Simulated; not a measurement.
The structure in question:

```yaml
crystal:
  lattice:
    - [3.68901, 0.00000, 0.00000]
    - [0.00000, 3.68901, 0.00000]
    - [0.00000, 0.00000, 3.68901]
  atoms:
    - { symbol: Rh, position: [0.00000, 0.00000, 0.00000] }
    - { symbol: Rh, position: [0.00000, 0.50000, 0.50000] }
    - { symbol: Rh, position: [0.50000, 0.00000, 0.50000] }
    - { symbol: Rh, position: [0.50000, 0.50000, 0.00000] }
```

Q: Summarise the structure in words.

A: The element is rhodium. Space group: Fm-3m (No. 225). Lattice: face-centred cubic. The prototype is face-centred cubic (Cu type). The cell holds four atoms. The neighbours of Rh are twelve Rh in a cuboctahedral arrangement at 2.61 Å. The bonds build a three-dimensional framework.

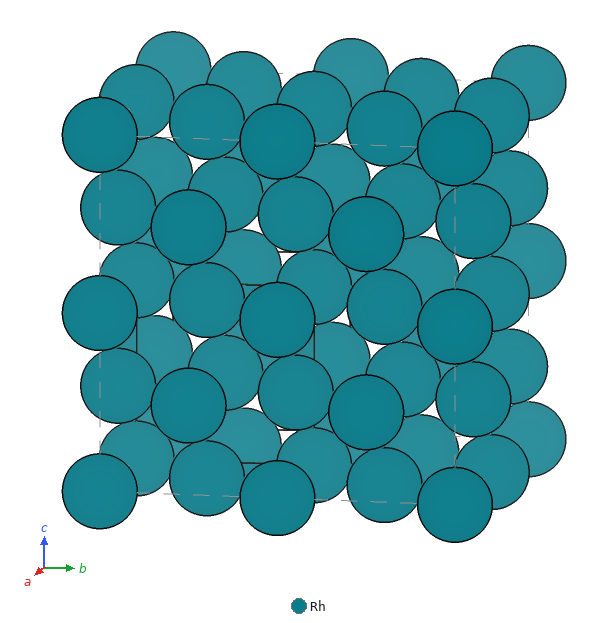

The crystal in a spheres-only representation, seen slightly off an axis. 2×2×2 cells are drawn; the solid outline is the conventional unit cell.

Source of the structure: a structure as deposited in the Crystallography Open Database. The cell was then strained or its atoms displaced on purpose. A calculation with the program used it as input.

At this level of theory the cell isn't at rest (compressed, at 26 GPa), so its distances can differ from those at equilibrium, the more so the softer the solid.

The PBEsol single point behind this took 3.5 s (wall time) on one thread (processor not recorded). Command: `dft run input.yaml --threads 1 --pin off --max-ram 1228MiB --backend cpu --events-out ev --progress --plain --runs-dir out`. The program was a development build.
